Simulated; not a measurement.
## A series of single points on W₃O

System: W₃O (Pmm2, 8 atoms in the cell).
Method: DFT PBEsol, scalar-relativistic, plane waves, PAW, no spin polarisation.

The 6 runs differ only in the geometry, by a shift of atoms along one path in a fixed cell. The shift s is measured from run 4: O7 moves along the Cartesian direction (1.00, 0.00, 0.00). The structure derives from a Materials Project entry.

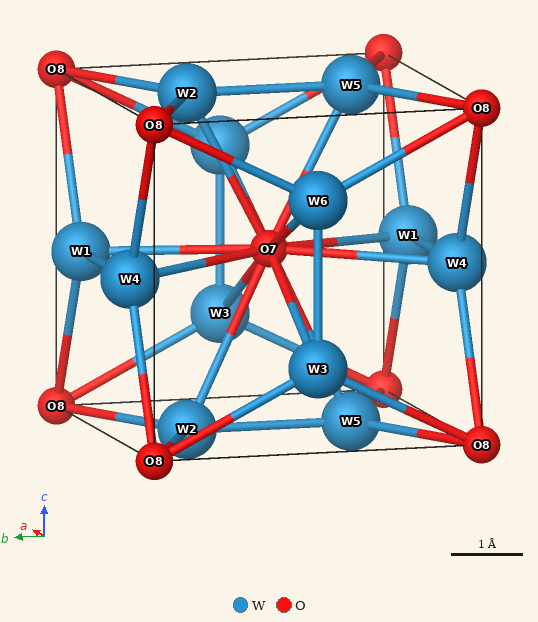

Figure 1. The structure of run 4 (ball-and-stick view of the cell of the calculation, set on other vectors, seen at an oblique angle; atoms are numbered from 1 in the order of the input).

**Input of run 4**
```yaml
crystal:
  lattice:
    - [4.831349681, 0.0, 0.0]
    - [0.0, 4.831349681, 0.0]
    - [0.0, 0.0, 4.831349681]
  atoms:
    - { symbol: W, position: [0.5, 0.75, 0.0] }
    - { symbol: W, position: [0.0, 0.5, 0.75] }
    - { symbol: W, position: [0.25, 0.0, 0.5] }
    - { symbol: W, position: [0.5, 0.25, 0.0] }
    - { symbol: W, position: [0.0, 0.5, 0.25] }
    - { symbol: W, position: [0.75, 0.0, 0.5] }
    - { symbol: O, position: [0.5248377799, 0.5, 0.5] }
    - { symbol: O, position: [0.0, 0.0, 0.0] }
basis:
  ecutwfc: 420
kpoints:
  mp_grid: { grid: [8, 8, 8] }
hamiltonian:
  xc: pbesol
scf:
  occupations: { method: gaussian, width: 0.15 }
output:
  forces: true
  stress: true
  eigenvalues: true
```

Command:
```bash
dft run input.yaml --threads 2 --pin off --max-ram 5120MiB --backend cpu --events-out ev --progress --plain --runs-dir out
```

Run 3 differs from it as follows:
```diff
-    - { symbol: O, position: [0.5248377799, 0.5, 0.5] }
+    - { symbol: O, position: [0.48758111, 0.5, 0.5] }
```

**Results, with one run withheld**

| run | shift s of O7 (Å) | free energy per atom, from the lowest run given (meV) | pressure (GPa) | force along the path (eV/Å) |
| --- | --- | --- | --- | --- |
| 1 | −0.4200 | 0.00 | 0.34 | −1.222 |
| 2 | −0.3000 | 15.49 | 0.08 | −0.816 |
| 3 | −0.1800 | ? | ? | ? |
| 4 | 0.0000 | 20.67 | 0.01 | 0.561 |
| 5 | 0.1200 | 8.51 | 0.18 | 1.039 |
| 6 | 0.1500 | 4.43 | 0.25 | 1.136 |

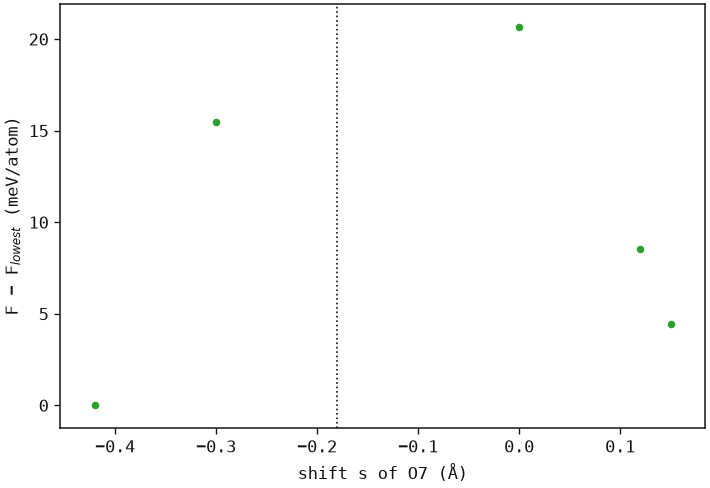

Figure 2. Free energy per atom of the runs given; the dotted line marks run 3.

Estimate the energy of run 3 from the others.

A cubic polynomial in the coordinate, fitted to the 5 runs given, misses them by at most 0.12 meV per atom. With x = s + 0.0900, it reads F = 24.269 − 15.426 x − 276.63 x² − 21.1 x³ (meV per atom). At run 3 it gives 23.43 meV per atom, and the run itself gives 23.85. The slope of the fit gives a force −dF/ds of −0.271 eV/Å along the path (summed over the atoms that move), and the printed forces give −0.285 eV/Å. The fit has no minimum inside this range.

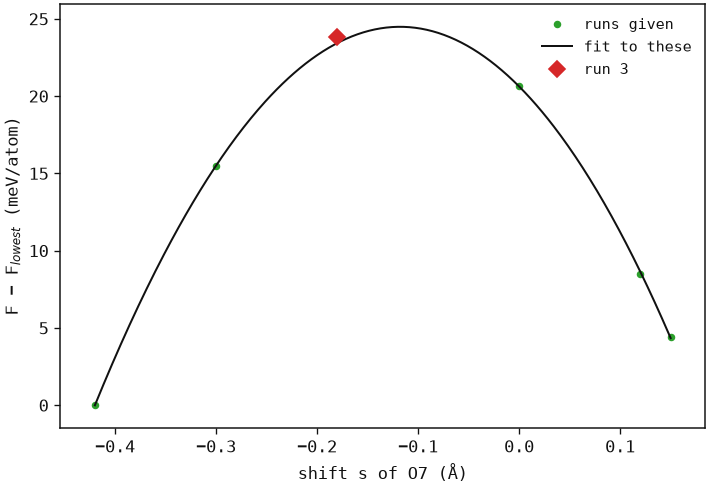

Figure 3. The fit and the withheld run.

**Output, shortened to warnings, some set-up lines, iterations and results (run 3)**
```
Basis set: ecut = 420 eV, 2205 PW (Γ), exchange–correlation on 72×72×72 points (8 copies of the dense FFT grid, shifted against one another)
Symmetry: 4 space group operations
k-points: 125 of 512 (time reversal used)
Initial density: superposition of atomic densities (neutral atoms: chi_scale 0, normalization atom), corrected by the library's trained network
[...]
SCF iter   1: F=—  HF=-62649.490101 eV  |F-HF|=—  |Δ(HF+E_count)|=         —  Δρ=3.07e-2  dr2=9.70e-1  ethr=1.77e-3  ⟨swp⟩=4.7  Hψ=26894  notcnv=0
SCF iter   2: F=—  HF=-62649.355478 eV  |F-HF|=—  |Δ(HF+E_count)|=   1.35e-1  Δρ=1.30e-2  dr2=1.86e-1  ethr=1.01e-3  ⟨swp⟩=2.0  Hψ=8959  notcnv=0  defer=23
SCF iter   3: F=—  HF=-62649.323096 eV  |F-HF|=—  |Δ(HF+E_count)|=   3.24e-2  Δρ=1.86e-3  dr2=2.15e-3  ethr=1.93e-4  ⟨swp⟩=2.0  Hψ=9577  notcnv=0  defer=23
SCF iter   4: F=—  HF=-62649.322829 eV  |F-HF|=—  |Δ(HF+E_count)|=   2.67e-4  Δρ=1.48e-4  dr2=1.72e-5  ethr=2.24e-6  ⟨swp⟩=2.4  Hψ=10047  notcnv=0  defer=23
SCF iter   5: F=—  HF=-62649.322848 eV  |F-HF|=—  |Δ(HF+E_count)|=   1.93e-5  Δρ=3.92e-5  dr2=2.30e-6  ethr=1.79e-8  ⟨swp⟩=2.3  Hψ=11161  notcnv=0  defer=107
SCF iter   6: F=—  HF=-62649.322848 eV  |F-HF|=—  |Δ(HF+E_count)|=   5.20e-7  Δρ=6.98e-6  dr2=1.04e-7  ethr=2.40e-9  ⟨swp⟩=2.1  Hψ=9997  notcnv=0  defer=113
SCF iter   7: F=-62649.322848 eV  HF=-62649.322848 eV  |F-HF|=3.78e-10  |Δ(HF+E_count)|=   2.10e-8  Δρ=1.18e-6  dr2=1.35e-9  ethr=1.04e-10  ⟨swp⟩=9.4  Hψ=26187  notcnv=0
SCF 1 converged in 7 iterations: F = -62649.322848 eV  dr2 = 1.35e-9
SCF converged after 7 iterations
Free energy (F): -62649.322848 eV
Harris-Foulkes:  -62649.322848 eV  (|F-HF|=3.78e-10)
Internal energy: -62649.245363 eV  (E = F + TS)
E sigma→0 (E₀):  -62649.284106 eV
Entropy (-TS):   -0.077485 eV (-9.686 meV/atom)
Fermi energy:    19.941267 eV
--- Per-component energies (eV) ---
  E_band       = -583.340955
  E_kinetic    = 3043.692128
  E_local      = -4401.535376  (includes V_loc(G=0)·N_el)
  E_nonlocal   = 126.149710
  E_hartree    = 1546.712771
  E_xc         = -1732.297173
  E_vxc        = -1612.911088  (∫ρ·V_xc dr)
  E_paw        = -50919.632827  (= ΣΔE_a)
  E_vpaw       = -832.166674  (= ΣTr[D̂ρ^β])
  E_aug_tail   = 0.003933  (compensation charges beyond the density's cutoff)
  E_ewald      = -10313.739859
  E_core_change = 1.401329  (= ΣΔE_core)
  E_smearing   = -0.077485  (= −TS)
  E_closure    = 0.000000  (closes the sum)
  Σ components = -62649.322848   (vs F -62649.322848, Δ=0.00e0)
--- Forces (eV/Å), atoms counted from 1 ---
  atom   1  W     -0.00226451    -0.00293031     0.00000000
  atom   2  W      0.10002076     0.00000000     0.00421172
  atom   3  W      0.03670900     0.00000000     0.00000000
  atom   4  W     -0.00226451     0.00293031     0.00000000
  atom   5  W      0.10002076     0.00000000    -0.00421172
  atom   6  W      0.03336775     0.00000000     0.00000000
  atom   7  O     -0.28503624     0.00000000     0.00000000
  atom   8  O      0.01943954     0.00000000     0.00000000
  max |Σ_I F_I| component: 7.44e-6 eV/Å
--- Stress (GPa, compression-positive) ---
       -0.062712       0.000000       0.000000
        0.000000       0.006442       0.000000
        0.000000       0.000000      -0.024678
  P = ⅓ Tr σ = -0.0270 GPa (-0.270 kbar)
```

Notes: Spin–orbit coupling is left out, which matters for W.

Timing: 6 timed runs behind this (PBEsol single point; inputs of 8 atoms) needed 57 to 63 s of wall time each (median 59 s), on 2 threads of Intel Xeon at 2.5 GHz (Skylake/Cascade Lake). The hosts were shared, so the times are rough. The program was a development build.
